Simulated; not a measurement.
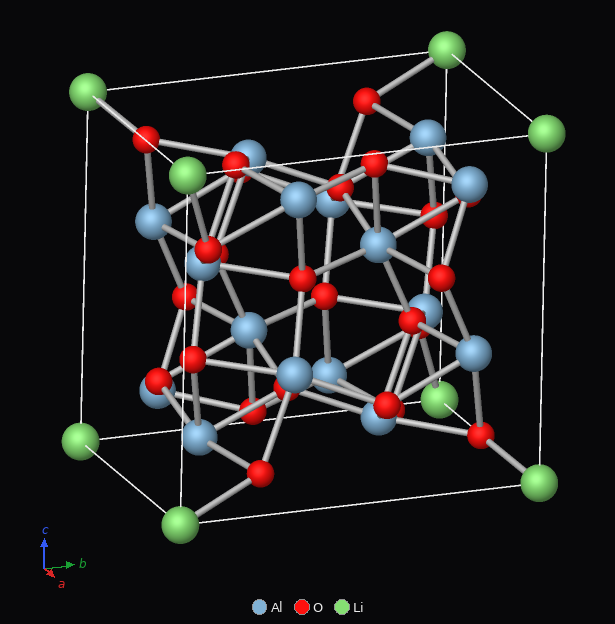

This ball-and-stick model is shown slightly off an axis. The lines enclose the simulation cell; boundary atoms appear with their images.

It has the composition LiAl16O24. The cell has 41 atoms, namely 1 Li, 16 Al, 24 O. Al is linked to six O in a distorted octahedral arrangement. Around each Li lie six O in an octahedral arrangement. Not all metal-metal contacts are counted. The bonds build a three-dimensional framework.

The structure comes from a structure listed in the Materials Project, repeated into a supercell with a point defect put in. The atoms were relaxed in a fixed cell with DFT PBE, scalar-relativistic, plane waves, PAW.

The PBE relaxation behind this (41 atoms in its input) took 45 s of wall time on 8 threads of Arm Neoverse V2, with a peak memory of 1.9 GiB. The host was shared, and the program was a development build.
